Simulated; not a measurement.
## A point defect in ZrS2: an electron-density study

Supercell: a = 11.07 Å, b = 11.07 Å, c = 12.08 Å, α = 90.00°, β = 90.00°, γ = 120.00°.

All numbers below come from DFT PBE, scalar-relativistic, plane waves, PAW.

Core electrons are frozen (PAW), so the maps are meaningful between the atoms, not at the nuclei.

## 1. The defect

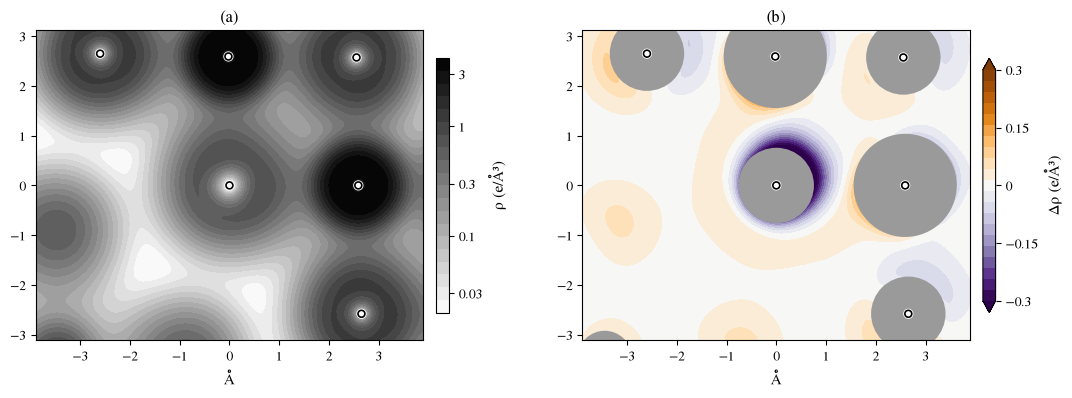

A point defect in ZrS2, in a 54-site supercell (relaxed): (a) valence pseudo-density and (b) its difference from the perfect crystal, on a plane through the defect site (centre) and two of its neighbours; periodic copies of the defect may show near the edges. Circles mark nuclei; grey discs cover the cores in (b).

Host space group P-3m1; k mesh 3×3×1, Gaussian smearing of 0.05 eV; spin-polarised. The host cell comes from a database of computed structures, not from a measurement. The defect started at one place with small seeded moments; other sites and spin states weren't tried.

Question: Which defect is it: P on a sulfur site, interstitial Li or a sulfur vacancy?

Answer: P on a sulfur site: the site holds an atom whose density differs from that of its host twins. Counted by group (filled d shells left out), the cell holds 1 valence electron fewer than the perfect one.

## 2. Spin

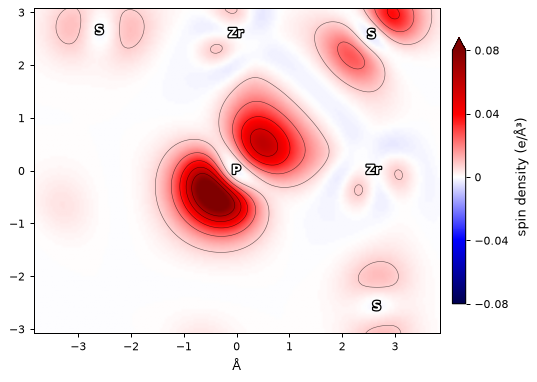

*P on a sulfur site in ZrS2 (54-site supercell, relaxed). Spin density (up less down): a map on a plane through the defect site (centre) and two of its neighbours; periodic copies of the defect may show near the edges.*

Question: What does the spin density show?

Answer: The supercell carries 1.0 μB.
The unpaired spin is localised: about 75 % of it stands above the even share that like atoms far from the site hold, and about 40 % lies on the four atoms within 2.6 Å of the site, out of 54. The largest shares are on the P atom at the site (35 %) and three S atoms 3.6 Å from the site (20 % together).
Shares are sums over atomic cells sized by the Bader volumes, so neighbours' cells catch the tails of the central atom's orbitals, and their own moments can be near zero or opposite.

## 3. Changing the charge

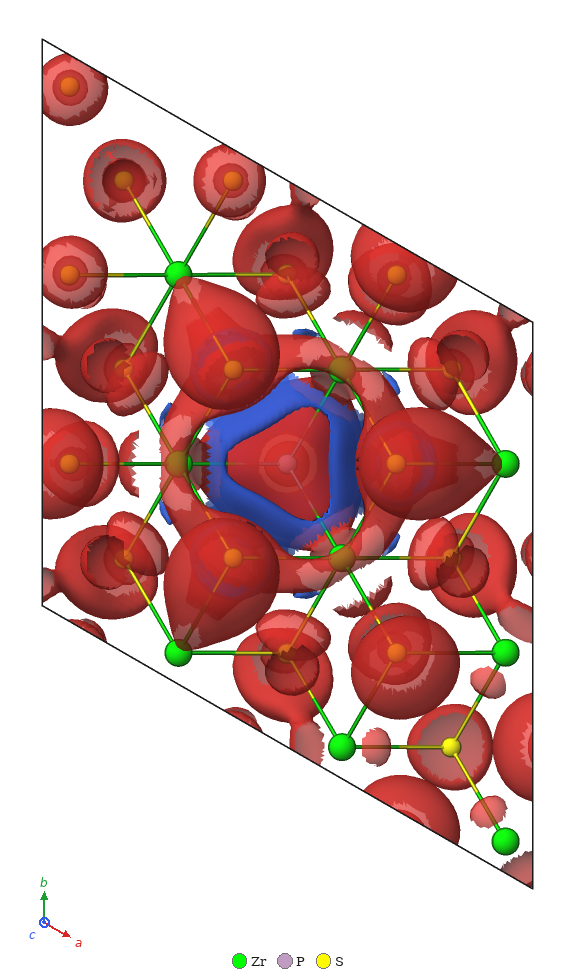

P on a sulfur site in ZrS2 (54-site supercell, charge −1 at the neutral defect's positions). Change of density from the neutral defect, for each electron added, positive where density is gained: red surfaces at +0.002 and blue ones at −0.002 1/Å³, in the supercell (defect at the centre) seen along the c axis (the regions close to the nuclei are left out). Cores are masked to 1.0 Å (Zr), 0.8 Å (P) and 0.7 Å (S).

Host space group P-3m1; k mesh 3×3×1, Gaussian smearing of 0.05 eV; spin-polarised; the charge is compensated by a uniform background, with no correction for the cell's size. The host cell comes from a database of computed structures, not from a measurement. The defect started at one place with small seeded moments; other sites and spin states weren't tried.

Question: Where does the charge come from or go?

Answer: The map is the change of the whole density, so it holds the host's screening as well as the carrier: about 30 % of it stands above the even share that like atoms far from the site hold, and about 15 % lies on the four atoms within 2.6 Å of the site, out of 54. The largest shares are on the P atom at the site (10 %).
- Shares are sums over atomic cells sized by the Bader volumes.
- The moment goes from 1.0 to 0.0 μB.
- The moment changes by about one μB, so the electron added is of one spin; this alone doesn't say whether it belongs to the defect or to a host band.
- The neutral cell has no gap at its Fermi level: its highest electrons sit in a partly filled band, so moments needn't be whole; PBE's narrow gaps, its spreading of carriers and the small cell can add to this.

Cost: 4 timed runs behind this (inputs of 54 atoms) took 7.7 s to 5.5 min of wall time each, on 8 threads of Arm Neoverse V2. Launch command: `dft run input.yaml --threads 8 --pin off --max-ram 16384MiB --backend cpu --events-out ev --progress --plain --runs-dir out`. The machines were shared, and the program was a development build.
